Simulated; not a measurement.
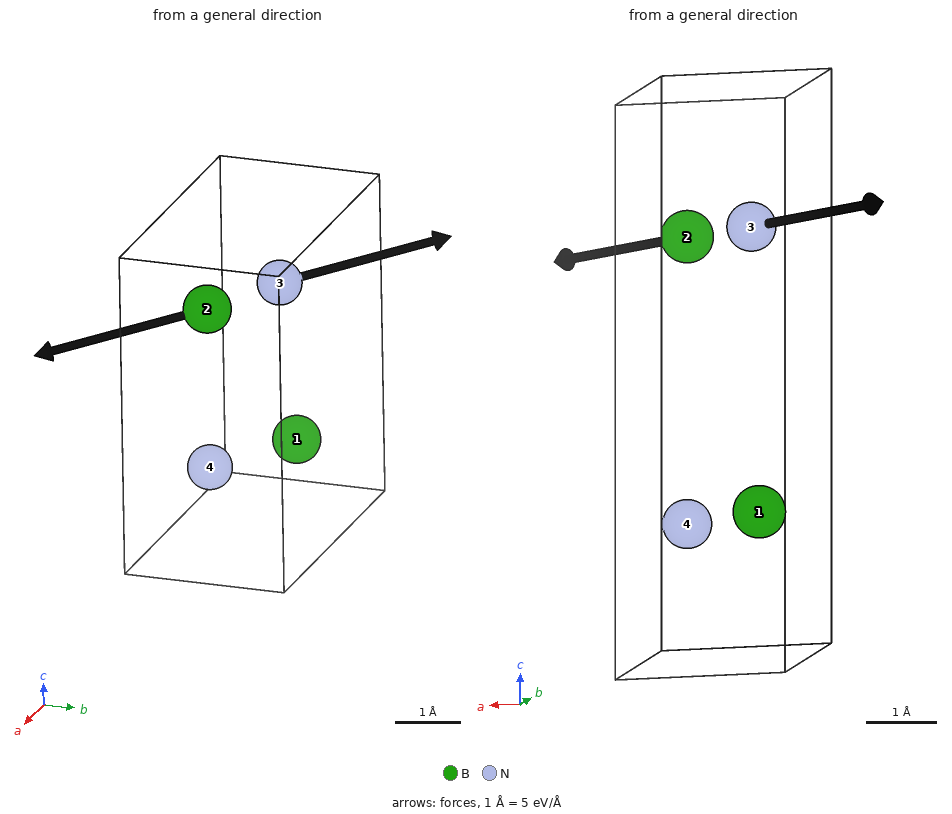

Crystal structure, spheres-only style, seen from two general directions. Lines trace the edges of the simulation cell. The arrows are the computed forces on the atoms.

System: BN. All computed values are from DFT PBE, scalar-relativistic, plane waves, PAW. Settings: a cutoff energy of 420 eV, the zone sampled with 12×12×4 points, Gaussian smearing of 0.05 eV, no spin polarisation.

### Is the structure at rest?

No. The atoms still feel forces of up to about 12 eV/Å, far above a usual threshold of 0.01 to 0.03 eV/Å.

### Which atom has the biggest force on it?

B2 and N3, about 12 eV/Å.

The starting point was a structure as deposited in the Crystallography Open Database. The cell was then strained or its atoms displaced on purpose. It was the input of a calculation with the program.

The PBE single point behind this (4 atoms in its input) took 4.8 s on one thread of Intel Xeon 6975P-C (Granite Rapids), with a peak memory of 0.44 GiB. The host was shared, so the time is rough. The program was a development build.
